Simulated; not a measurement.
**TaC: geometry relaxation (part 3 of 3)**

TaC (26 atoms in the cell); DFT PBE, scalar-relativistic, plane waves, PAW, no spin polarisation; cutoff 420 eV, 1×1×12 k-mesh, Gaussian smearing of 0.05 eV. The structure derives from an entry of the Crystallography Open Database. It belongs to a series of runs on one base structure; here: wire along [0 0 1], 26 atoms a period.

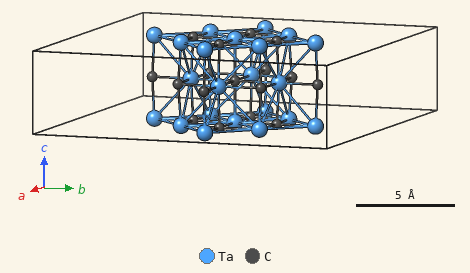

*The geometry at step 5 of the log (ball-and-stick view of the cell of the calculation, with the vacuum cut short, seen slightly off an axis).*

**Log, continued**
```
  k-point 2: bands = ["-67.9553", "-67.6444", "-67.6442", "-67.6440", "-67.6438", "-67.4688", "-67.4637", "-67.4636", "-67.4574", "-67.3976", "-67.3940", "-67.3940", "-67.3907", "-34.6960", "-34.6960", "-34.6462", "-34.5915", "-34.5713", "-34.5712", "-34.5172", "-34.3608", "-34.2760", "-34.2760", "-34.2658", "-34.2604", "-34.2334", "-34.1957", "-34.1957", "-34.1455", "-34.1128", "-34.1127", "-34.1083", "-34.1041", "-34.0949", "-34.0949", "-34.0365", "-34.0361", "-34.0026", "-33.9795", "-33.9794", "-33.9551", "-33.8993", "-33.8956", "-33.8955", "-33.8776", "-33.8774", "-33.8402", "-33.7938", "-33.7590", "-33.7330", "-33.7225", "-33.7225", "-12.7220", "-11.7839", "-11.7839", "-11.7559", "-11.0429", "-10.1997", "-9.9045", "-9.9045", "-9.4240", "-9.3127", "-9.2444", "-9.2442", "-9.1637", "-5.8804", "-5.3622", "-4.9765", "-4.9765", "-4.6324", "-4.6323", "-4.6069", "-4.2330", "-4.2329", "-4.1941", "-3.9489", "-3.9019", "-3.2703", "-3.0906", "-3.0905", "-2.8830", "-2.8829", "-2.6841", "-2.5578", "-2.5293", "-2.3831", "-2.1444", "-2.1441", "-1.7512", "-1.7396", "-1.7396", "-1.4957", "-1.2629", "-1.2443", "-1.2288", "-1.2090", "-1.0682", "-1.0681", "-0.8026", "-0.7845", "-0.7323", "-0.7322", "-0.4568", "-0.4567", "-0.3046", "-0.1087", "-0.0113", "-0.0113", "0.1035", "0.1286", "0.1286", "0.3637", "0.5887", "0.5888", "0.6952", "0.8020", "0.8244", "1.4054", "1.5075", "1.5076", "1.7116", "1.7118", "1.8451", "1.9992", "2.1310", "2.4409", "2.5819", "2.5825", "2.5934", "2.5939", "2.8167", "2.8184", "2.9301", "3.0965", "3.1696", "3.1859", "3.3608"]
  k-point 6: bands = ["-67.9550", "-67.6426", "-67.6425", "-67.6422", "-67.6421", "-67.4648", "-67.4620", "-67.4619", "-67.4591", "-67.3976", "-67.3975", "-67.3975", "-67.3970", "-34.7647", "-34.7647", "-34.6802", "-34.6602", "-34.6207", "-34.5615", "-34.5614", "-34.2825", "-34.2825", "-34.2687", "-34.2631", "-34.2506", "-34.2458", "-34.1816", "-34.1701", "-34.1541", "-34.1541", "-34.1445", "-34.1445", "-34.1319", "-34.1153", "-34.1152", "-34.0941", "-34.0299", "-34.0299", "-33.9432", "-33.9367", "-33.9062", "-33.8878", "-33.8417", "-33.8416", "-33.8401", "-33.8399", "-33.8233", "-33.8160", "-33.8142", "-33.7023", "-33.7022", "-33.6363", "-11.4504", "-10.7739", "-10.6573", "-10.6573", "-10.6217", "-9.2037", "-9.1324", "-9.1323", "-8.2180", "-8.1667", "-8.0929", "-8.0927", "-7.9162", "-6.8157", "-6.4277", "-6.3657", "-6.3657", "-6.0223", "-5.7617", "-5.5020", "-5.5019", "-5.2856", "-5.1020", "-5.1019", "-4.6208", "-4.4400", "-4.2173", "-4.2173", "-3.9018", "-3.6220", "-3.5848", "-3.5433", "-3.5432", "-3.5330", "-3.4576", "-3.3395", "-3.3395", "-3.3292", "-3.3291", "-3.1424", "-3.0820", "-2.5101", "-2.3157", "-2.3156", "-2.0886", "-1.7484", "-1.5691", "-1.3110", "-1.2813", "-1.2813", "-1.0712", "-1.0711", "-0.4786", "-0.0210", "0.0835", "0.0835", "0.1114", "0.4292", "0.4293", "0.4703", "2.0761", "2.0846", "2.0846", "2.2375", "2.3048", "2.3058", "2.3073", "2.3584", "2.4438", "2.4968", "2.7174", "2.7507", "2.7512", "2.8938", "2.8938", "3.0062", "3.2854", "3.6686", "3.8056", "3.8056", "3.9135", "3.9136", "3.9934", "4.1671", "4.1772"]
--- Relaxed structure (6 steps of the walk, 6 accepted, 1 SCFs on fresh bases) ---
  F+E_penalty+E_count = -132365.73853966 eV   max|allowed force component| = 6.962e-3 eV/Å   (the final SCF, on the basis selected at the relaxed cell)
  cell:  # Å, volume = 1410.3877 Å³
    - [18.0, 3.305253534513618e-128, -6.047246447360572e-127]
    - [3.3603410934221786e-128, 18.3, 5.889466942131996e-128]
    - [-1.5034802595340001e-127, 1.4402486140716618e-128, 4.281686904797445]
  atoms:
    - { symbol: Ta, position: [0.25613814510546745, 0.49999999999999994, -5.1253327236687384e-144] }
    - { symbol: Ta, position: [0.5, 0.2601330576946228, -2.0501330894674953e-143] }
    - { symbol: Ta, position: [0.5, 0.49999999999999994, -1.0250665447337477e-143] }
    - { symbol: Ta, position: [0.5, 0.7398669423053771, -1.0250665447337477e-143] }
    - { symbol: Ta, position: [0.7438618548945325, 0.49999999999999994, -4.100266178934991e-143] }
    - { symbol: C, position: [0.37344775778877015, 0.49999999999999994, -1.0250665447337477e-143] }
    - { symbol: C, position: [0.6265522422112297, 0.49999999999999994, -2.0501330894674953e-143] }
    - { symbol: Ta, position: [0.5, 0.3689265848714297, 0.49999999999999994] }
    - { symbol: Ta, position: [0.5, 0.6310734151285701, 0.49999999999999994] }
    - { symbol: C, position: [0.37464859506063514, 0.37670305068713383, 0.49999999999999994] }
    - { symbol: C, position: [0.37464859506063514, 0.623296949312866, 0.49999999999999994] }
    - { symbol: C, position: [0.6253514049393647, 0.37670305068713383, 0.49999999999999994] }
    - { symbol: C, position: [0.6253514049393647, 0.623296949312866, 0.49999999999999994] }
    - { symbol: Ta, position: [0.3667395818432835, 0.49999999999999994, 0.49999999999999994] }
    - { symbol: Ta, position: [0.6332604181567164, 0.49999999999999994, 0.49999999999999994] }
    - { symbol: C, position: [0.2496451507952734, 0.49999999999999994, 0.49999999999999994] }
    - { symbol: C, position: [0.5, 0.2537530898218697, 0.49999999999999994] }
    - { symbol: C, position: [0.5, 0.49999999999999994, 0.49999999999999994] }
    - { symbol: C, position: [0.5, 0.74624691017813, 0.49999999999999994] }
    - { symbol: C, position: [0.7503548492047266, 0.49999999999999994, 0.49999999999999994] }
    - { symbol: Ta, position: [0.3814196229412693, 0.3833613306970475, -1.0250665447337477e-143] }
    - { symbol: Ta, position: [0.3814196229412693, 0.6166386693029524, 0.0] }
    - { symbol: Ta, position: [0.6185803770587306, 0.3833613306970475, -2.0501330894674953e-143] }
    - { symbol: Ta, position: [0.6185803770587306, 0.6166386693029524, -1.0250665447337477e-143] }
    - { symbol: C, position: [0.5, 0.3755232508055209, -1.0250665447337477e-143] }
    - { symbol: C, position: [0.5, 0.6244767491944789, -1.0250665447337477e-143] }
--- Löwdin populations: 26 sites ---
  site symbol       q [e]
     0     Ta     12.2704
     1     Ta     12.2703
     2     Ta     12.2174
     3     Ta     12.2703
     4     Ta     12.2704
     5      C      4.7078
     6      C      4.7078
     7     Ta     12.1389
     8     Ta     12.1389
     9      C      4.7126
    10      C      4.7126
    11      C      4.7126
    12      C      4.7126
    13     Ta     12.1389
    14     Ta     12.1389
    15      C      4.7619
    16      C      4.7618
    17      C      4.7980
    18      C      4.7618
    19      C      4.7619
    20     Ta     12.1718
    21     Ta     12.1718
    22     Ta     12.1718
    23     Ta     12.1718
    24      C      4.7078
    25      C      4.7078
  spilling = 0.004215 (of n_electrons = 221.000000)
```

**Trajectory as extended XYZ (Å, eV, eV/Å), 4 of the 7 frames kept, from step=1 to step=7**
```
26
Lattice="18.0000 0.0000 0.0000 0.0000 18.3000 0.0000 0.0000 0.0000 4.4752" Properties=species:S:1:pos:R:3:forces:R:3 step=1 energy=-132361.80866 pressure_GPa=-4.35
Ta    4.5248    9.1500    0.0000    2.8863   0.0000   0.0000
Ta    9.0000    4.6748    0.0000    0.0000   2.8859   0.0000
Ta    9.0000    9.1500    0.0000    0.0000   0.0000   0.0000
Ta    9.0000   13.6252    0.0000    0.0000  -2.8859   0.0000
Ta   13.4752    9.1500    0.0000   -2.8863   0.0000   0.0000
C     6.7624    9.1500    0.0000   -1.2747   0.0000   0.0000
C    11.2376    9.1500    0.0000    1.2747   0.0000   0.0000
Ta    9.0000    6.9124    2.2376    0.0000  -2.8776   0.0000
Ta    9.0000   11.3876    2.2376    0.0000   2.8776   0.0000
C     6.7624    6.9124    2.2376    0.1622   0.1623   0.0000
C     6.7624   11.3876    2.2376    0.1622  -0.1623   0.0000
C    11.2376    6.9124    2.2376   -0.1622   0.1623   0.0000
C    11.2376   11.3876    2.2376   -0.1622  -0.1623   0.0000
Ta    6.7624    9.1500    2.2376   -2.8778   0.0000   0.0000
Ta   11.2376    9.1500    2.2376    2.8778   0.0000   0.0000
C     4.5248    9.1500    2.2376    0.1427   0.0000   0.0000
C     9.0000    4.6748    2.2376    0.0000   0.1430   0.0000
C     9.0000    9.1500    2.2376    0.0000   0.0000   0.0000
C     9.0000   13.6252    2.2376    0.0000  -0.1430   0.0000
C    13.4752    9.1500    2.2376   -0.1427   0.0000   0.0000
Ta    6.7624    6.9124    0.0000    1.5242   1.5242   0.0000
Ta    6.7624   11.3876    0.0000    1.5242  -1.5242   0.0000
Ta   11.2376    6.9124    0.0000   -1.5242   1.5242   0.0000
Ta   11.2376   11.3876    0.0000   -1.5242  -1.5242   0.0000
C     9.0000    6.9124    0.0000    0.0000  -1.2749   0.0000
C     9.0000   11.3876    0.0000    0.0000   1.2749   0.0000
26
Lattice="18.0000 0.0000 0.0000 0.0000 18.3000 0.0000 0.0000 0.0000 4.2962" Properties=species:S:1:pos:R:3:forces:R:3 step=3 energy=-132365.69920 pressure_GPa=-0.28
Ta    4.6277    9.1500    0.0000   -0.0933   0.0000   0.0000
Ta    9.0000    4.7777    0.0000    0.0000  -0.0937   0.0000
Ta    9.0000    9.1500    0.0000    0.0000   0.0000   0.0000
Ta    9.0000   13.5223    0.0000    0.0000   0.0937   0.0000
Ta   13.3723    9.1500    0.0000    0.0933   0.0000   0.0000
C     6.7288    9.1500    0.0000   -0.0247   0.0000   0.0000
C    11.2712    9.1500    0.0000    0.0247   0.0000   0.0000
Ta    9.0000    6.7645    2.1481    0.0000  -0.2558   0.0000
Ta    9.0000   11.5355    2.1481    0.0000   0.2558   0.0000
C     6.7576    6.9076    2.1481   -0.1242  -0.1242   0.0000
C     6.7576   11.3924    2.1481   -0.1242   0.1242   0.0000
C    11.2424    6.9076    2.1481    0.1242  -0.1242   0.0000
C    11.2424   11.3924    2.1481    0.1242   0.1242   0.0000
Ta    6.6145    9.1500    2.1481   -0.2558   0.0000   0.0000
Ta   11.3855    9.1500    2.1481    0.2558   0.0000   0.0000
C     4.4761    9.1500    2.1481    0.3160   0.0000   0.0000
C     9.0000    4.6261    2.1481    0.0000   0.3162   0.0000
C     9.0000    9.1500    2.1481    0.0000   0.0000   0.0000
C     9.0000   13.6739    2.1481    0.0000  -0.3162   0.0000
C    13.5239    9.1500    2.1481   -0.3160   0.0000   0.0000
Ta    6.8505    7.0005    0.0000    0.2425   0.2423   0.0000
Ta    6.8505   11.2995    0.0000    0.2425  -0.2423   0.0000
Ta   11.1495    7.0005    0.0000   -0.2425   0.2423   0.0000
Ta   11.1495   11.2995    0.0000   -0.2425  -0.2423   0.0000
C     9.0000    6.8788    0.0000    0.0000  -0.0243   0.0000
C     9.0000   11.4212    0.0000    0.0000   0.0243   0.0000
26
Lattice="18.0000 0.0000 0.0000 0.0000 18.3000 0.0000 0.0000 0.0000 4.2834" Properties=species:S:1:pos:R:3:forces:R:3 step=5 energy=-132365.75441 pressure_GPa=-0.01
Ta    4.6105    9.1500    0.0000    0.0000   0.0000   0.0000
Ta    9.0000    4.7604    0.0000    0.0000  -0.0003   0.0000
Ta    9.0000    9.1500    0.0000    0.0000   0.0000   0.0000
Ta    9.0000   13.5396    0.0000    0.0000   0.0003   0.0000
Ta   13.3895    9.1500    0.0000    0.0000   0.0000   0.0000
C     6.7231    9.1500    0.0000   -0.0254   0.0000   0.0000
C    11.2769    9.1500    0.0000    0.0254   0.0000   0.0000
Ta    9.0000    6.7498    2.1417    0.0000  -0.0020   0.0000
Ta    9.0000   11.5502    2.1417    0.0000   0.0020   0.0000
C     6.7447    6.8947    2.1417   -0.0107  -0.0107   0.0000
C     6.7447   11.4053    2.1417   -0.0107   0.0107   0.0000
C    11.2553    6.8947    2.1417    0.0107  -0.0107   0.0000
C    11.2553   11.4053    2.1417    0.0107   0.0107   0.0000
Ta    6.5997    9.1500    2.1417   -0.0021   0.0000   0.0000
Ta   11.4003    9.1500    2.1417    0.0021   0.0000   0.0000
C     4.4901    9.1500    2.1417    0.0325   0.0000   0.0000
C     9.0000    4.6401    2.1417    0.0000   0.0324   0.0000
C     9.0000    9.1500    2.1417    0.0000   0.0000   0.0000
C     9.0000   13.6599    2.1417    0.0000  -0.0324   0.0000
C    13.5099    9.1500    2.1417   -0.0325   0.0000   0.0000
Ta    6.8664    7.0164    0.0000   -0.0060  -0.0062   0.0000
Ta    6.8664   11.2836    0.0000   -0.0060   0.0062   0.0000
Ta   11.1336    7.0164    0.0000    0.0060  -0.0062   0.0000
Ta   11.1336   11.2836    0.0000    0.0060   0.0062   0.0000
C     9.0000    6.8731    0.0000    0.0000  -0.0250   0.0000
C     9.0000   11.4269    0.0000    0.0000   0.0250   0.0000
26
Lattice="18.0000 0.0000 0.0000 0.0000 18.3000 0.0000 0.0000 0.0000 4.2817" Properties=species:S:1:pos:R:3:forces:R:3 step=7 energy=-132365.73854 pressure_GPa=-0.00
Ta    4.6105    9.1500    0.0000   -0.0010   0.0000   0.0000
Ta    9.0000    4.7604    0.0000    0.0000  -0.0011   0.0000
Ta    9.0000    9.1500    0.0000    0.0000   0.0000   0.0000
Ta    9.0000   13.5396    0.0000    0.0000   0.0011   0.0000
Ta   13.3895    9.1500    0.0000    0.0010   0.0000   0.0000
C     6.7221    9.1500    0.0000   -0.0070   0.0000   0.0000
C    11.2779    9.1500    0.0000    0.0070   0.0000   0.0000
Ta    9.0000    6.7514    2.1408    0.0000  -0.0015   0.0000
Ta    9.0000   11.5486    2.1408    0.0000   0.0015   0.0000
C     6.7437    6.8937    2.1408   -0.0055  -0.0055   0.0000
C     6.7437   11.4063    2.1408   -0.0055   0.0055   0.0000
C    11.2563    6.8937    2.1408    0.0055  -0.0055   0.0000
C    11.2563   11.4063    2.1408    0.0055   0.0055   0.0000
Ta    6.6013    9.1500    2.1408   -0.0016   0.0000   0.0000
Ta   11.3987    9.1500    2.1408    0.0016   0.0000   0.0000
C     4.4936    9.1500    2.1408    0.0064   0.0000   0.0000
C     9.0000    4.6437    2.1408    0.0000   0.0063   0.0000
C     9.0000    9.1500    2.1408    0.0000   0.0000   0.0000
C     9.0000   13.6563    2.1408    0.0000  -0.0063   0.0000
C    13.5064    9.1500    2.1408   -0.0064   0.0000   0.0000
Ta    6.8656    7.0155    0.0000   -0.0025  -0.0028   0.0000
Ta    6.8656   11.2845    0.0000   -0.0025   0.0028   0.0000
Ta   11.1344    7.0155    0.0000    0.0025  -0.0028   0.0000
Ta   11.1344   11.2845    0.0000    0.0025   0.0028   0.0000
C     9.0000    6.8721    0.0000    0.0000  -0.0065   0.0000
C     9.0000   11.4279    0.0000    0.0000   0.0065   0.0000
```

**Key numbers**

- outcome: converged
- electrons treated: 221
- free energy: −132365.7385 eV
- Fermi energy: 0.372 eV
- gap on the k-point mesh: none (metallic)
- final volume: 1410.39 Å³
- largest force (length of the vector) at the end: 0.008 eV/Å
- hardware: 4 threads of Arm Neoverse V2, 24 GiB of memory available, shared host
- wall time: 6.5 min (CPU time 26 min)
- peak memory: 4.7 GiB

The program warns: the exchange-correlation potential is rough where the density is thin. Spin–orbit coupling is left out, which matters for Ta.
